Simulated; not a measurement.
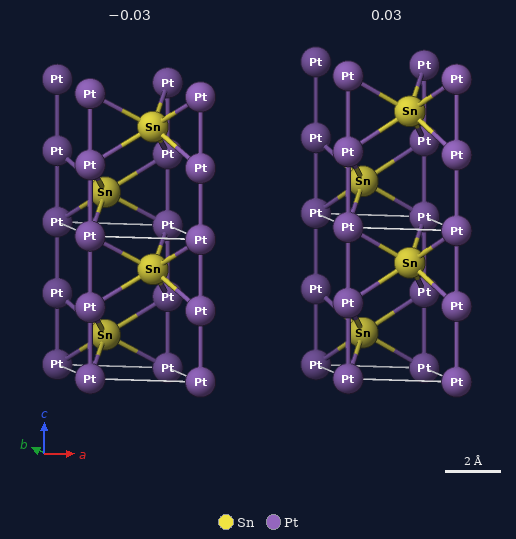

A crystal of SnPt (set up in P6_3/mmc), under uniaxial strain along c (a, b relaxed, atoms fixed by symmetry), with energies (extrapolated to zero smearing) counted from the relaxed crystal, which is the row at zero. The picture shows the first and the last member. Style: ball-and-stick. Shown: the cell of the calculation, repeated 1 × 1 × 2 with one cell outlined, slightly off an axis.

Computed with an electronic-structure code: DFT PBEsol, scalar-relativistic, plane waves, PAW. Settings: plane-wave cutoff 420 eV; k-point mesh 12 × 12 × 10; occupations gaussian; smearing width 0.1 eV; no spin polarisation; force threshold 0.008 eV/Å.

```
strain  energy (meV/atom)  a (Å)  c (Å)
 −0.03              16.91  4.160  5.276
 −0.02               7.29  4.148  5.330
 −0.01                  ?      ?      ?
   0.0               0.00  4.124  5.439
  0.01               1.52  4.112  5.494
  0.02               5.98  4.100  5.548
  0.03              13.00  4.088  5.602
```

One row is withheld. What does the calculation give there?

Answer. A parabola through three neighbouring rows (−0.03, −0.02, 0.0) gives, with Lagrange weights, (−0.3333)(16.91) + (1.0000)(7.29) + (0.3333)(0.00) = 1.65 meV/atom. The calculation gives 1.79 meV/atom (a = 4.136 Å, c = 5.385 Å). The estimate is 0.14 meV/atom too low. From the first member to the last: Pt–Pt 2.638 → 2.801 Å, Pt–Sn 2.740 → 2.744 Å.

The whole series:

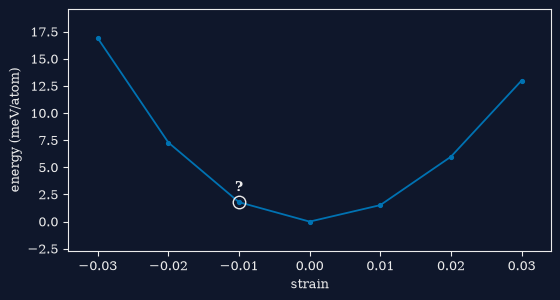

Each member starts from this one structure; whether another phase lies lower wasn't checked.

Wall times with 4 atoms in the input, where recorded: PBEsol single point, 16 s; PBEsol cell relaxation (6 runs), 2.6 to 2.8 min each. They ran on one thread of Arm Neoverse V1. Launch command: `dft run input.yaml --threads 1 --pin off --max-ram 2560MiB --backend cpu --events-out ev --progress --plain --runs-dir out`. The times give a sense of scale, and aren't a controlled comparison. The hosts were shared with other jobs. The program was a development build.
